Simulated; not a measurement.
**TiP2O7: density, localisation and related maps**

```yaml
crystal:
  lattice:
    - [4.84631, 0.00000, 0.00000]
    - [0.00000, 7.99648, 0.00000]
    - [-1.92666, 0.00000, 6.71678]
  atoms:
    - { symbol: Ti, position: [0.78625, 0.54867, 0.27017] }
    - { symbol: Ti, position: [0.21375, 0.04867, 0.72983] }
    - { symbol: P, position: [0.60956, 0.86529, 0.49460] }
    - { symbol: P, position: [0.76223, 0.28749, 0.88962] }
    - { symbol: P, position: [0.23777, 0.78749, 0.11038] }
    - { symbol: P, position: [0.39044, 0.36529, 0.50540] }
    - { symbol: O, position: [0.97465, 0.73288, 0.16927] }
    - { symbol: O, position: [0.84219, 0.39361, 0.07543] }
    - { symbol: O, position: [0.84859, 0.99247, 0.54517] }
    - { symbol: O, position: [0.71958, 0.68993, 0.48031] }
    - { symbol: O, position: [0.57987, 0.37313, 0.36588] }
    - { symbol: O, position: [0.43005, 0.64044, 0.09735] }
    - { symbol: O, position: [0.41737, 0.91214, 0.27696] }
    - { symbol: O, position: [0.58263, 0.41214, 0.72304] }
    - { symbol: O, position: [0.56995, 0.14044, 0.90265] }
    - { symbol: O, position: [0.42013, 0.87313, 0.63412] }
    - { symbol: O, position: [0.28042, 0.18993, 0.51969] }
    - { symbol: O, position: [0.15141, 0.49247, 0.45483] }
    - { symbol: O, position: [0.15781, 0.89361, 0.92457] }
    - { symbol: O, position: [0.02535, 0.23288, 0.83073] }
```

Space group P2₁; a structure from a database of computed crystals, not necessarily the ambient phase; computed without spin polarisation.

Theory: DFT, r2SCAN, plane-wave PAW, default files, scalar-relativistic.

In a PAW calculation such maps are meaningful between the atoms, not at the nuclei.

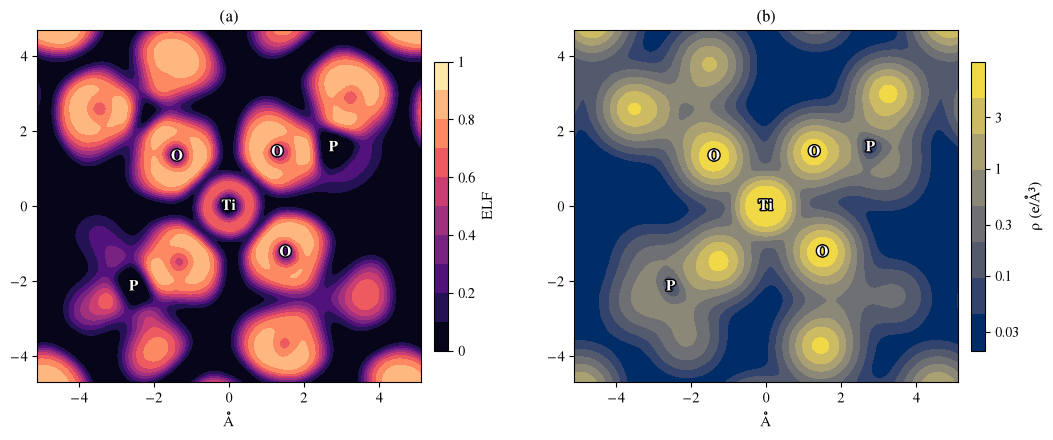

Figure 1. (a) ELF; (b) valence electron density on the (111) plane of the conventional cell.

**What do the fields say about this system?**

- The section cuts through Ti, P and O sites.
- Atoms just off the plane (P, 0.5 Å away and O, 0.3 Å away) can leave unmarked features too.
- P–O (1.51 Å): ρ at the midpoint is about 1.9 e/Å³; the ELF peaks at about 0.85 between the atoms, as expected for a shared but strongly polarised pair.
- Ti–O (1.91 Å): the density is about 0.73 e/Å³ at the midpoint; the ELF peaks at about 0.85 in the valence shell of O, 0.6 Å from its nucleus, and is about 0.15 at the midpoint: no shared electron pair shows on this line.
- Ti–O (1.95 Å): ρ is about 0.7 e/Å³ halfway; the ELF peaks at about 0.85 in the valence shell of O, 0.6 Å from its nucleus, and is about 0.20 at the midpoint (no shared electron pair shows on this line).
- Between the atoms the lowest density in this plane is 0.003 e/Å³.
- The features right at Ti lie inside the PAW spheres, where the map follows smoothed inner orbitals and isn't to be read closely.

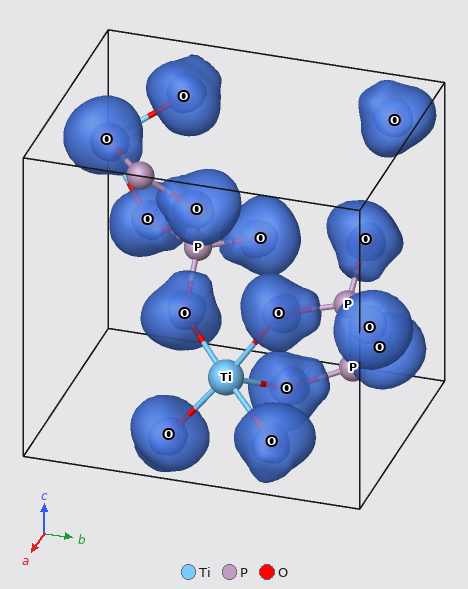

Figure 2. Isosurface of the ELF at 0.75 (blue), seen at an oblique angle. Only the valence region is drawn (cores and ρ < 0.01 e/Å³ removed). Sticks mark near contacts.

**Where are the electrons localised?**

The ELF exceeds this value in 14 regions on O in which the atom's valence shell and bonds are merged, counted in one cell of 20 atoms. Regions shared between cells count once.

**Does the calculation give a band gap?**

It is gapped, with a Kohn–Sham gap of 3.3 eV on the k-point mesh, an upper bound to the gap of this method.

Time and hardware: the run behind this (20 atoms in its input) took 3.1 min of wall time on one thread of Arm Neoverse V1. The command was `dft run input.yaml --threads 1 --pin off --max-ram 2560MiB --backend cpu --events-out ev --progress --plain --runs-dir out`. The host was shared, so the time is rough. The program was a development build.
